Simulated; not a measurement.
Input

```
crystal:
  lattice:
    - [1.6296697603, 0.9408902748, 5.7591104557]
    - [-1.6296697603, 0.9408902748, 5.7591104557]
    - [0.0, -1.8817805496, 5.7591104557]
  atoms:
    - { symbol: Sr, position: [0.0, 0.0, 0.0] }
    - { symbol: Hf, position: [0.5, 0.5, 0.5] }
    - { symbol: "N", position: [0.2338104552, 0.2338104552, 0.2338104552] }
    - { symbol: "N", position: [0.7661895448, 0.7661895448, 0.7661895448] }
kpoints:
  mp_grid: { grid: [8, 8, 8] }
  band_path:
    path:
      - [0.0, 0.0, 0.0]
      - [0.5, 0.5, 0.5]
      - [0.8155392392, 0.1844607608, 0.5]
      - [0.5, -0.1844607608, 0.1844607608]
      - [0.5, 0.0, 0.0]
      - [0.3422303804, -0.3422303804, 0.0]
      - [0.6577696196, 0.0, 0.3422303804]
      - [0.5, 0.0, 0.5]
      - [0.0, 0.5, 0.5]
    npoints: 1
hamiltonian:
  xc: pbe
scf:
  occupations: { method: fermi_dirac, width: 0.02 }
  n_extra_bands: 5
output:
  forces: true
  stress: true
  eigenvalues: true
  write_density: true
  write_potential: true
  elf: true
  volumetric_format: npy
```

Run with:

```sh
dft run input.yaml --threads 4 --pin off --max-ram 4608MiB --backend cpu --events-out ev --progress --plain --runs-dir out
```

Below, planes, directions and counts refer to the conventional cell (a = 3.26 Å, b = 3.26 Å, c = 17.28 Å, α = 90.00°, β = 90.00°, γ = 120.00°).

Space group R-3m; a cell that goes back to a database of computed crystals (as listed there, or changed since), not necessarily the ambient phase; started from the database structure prototype, which need not be the ambient phase; changed on purpose from its base cell (hydrostatic strain -2.5%); computed pressure about 17 GPa in this cell.

Computed with DFT, PBE, plane waves, PAW.

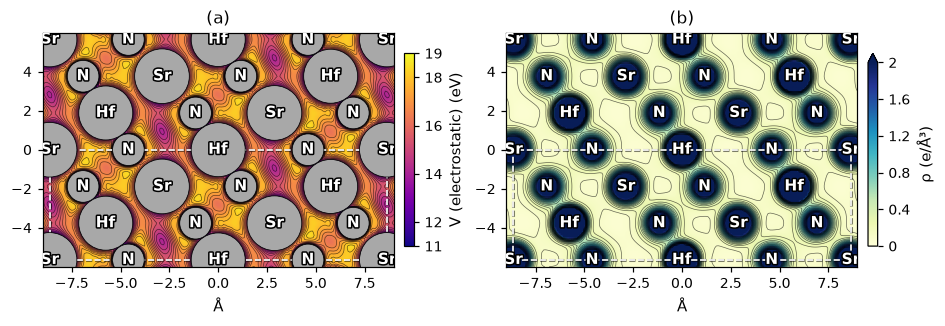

SrHfN2. (a) electrostatic potential energy of an electron; (b) valence pseudo-density on the (110) plane of the conventional cell. Grey discs cover the atomic cores in the potential map.

Question: Read the bonding off the picture.

Answer: Atoms in the plane: Sr, Hf and N.
Hf–N (2.21 Å): ρ at the midpoint is about 0.61 e/Å³.
Sr–N (2.55 Å): the density is about 0.27 e/Å³ at the midpoint.
Between the atoms the lowest density in this plane is 0.05 e/Å³.
Outside the cores the potential energy rises away from the atoms and is highest about 1.3 Å from the nearest atoms; its zero is arbitrary.

Run time: the PBE single point behind this (4 atoms in its input) took 1.9 s of wall time on 4 threads of Arm Neoverse V2, with a peak memory of 0.41 GiB. The host was shared with other jobs. The program was a development build.
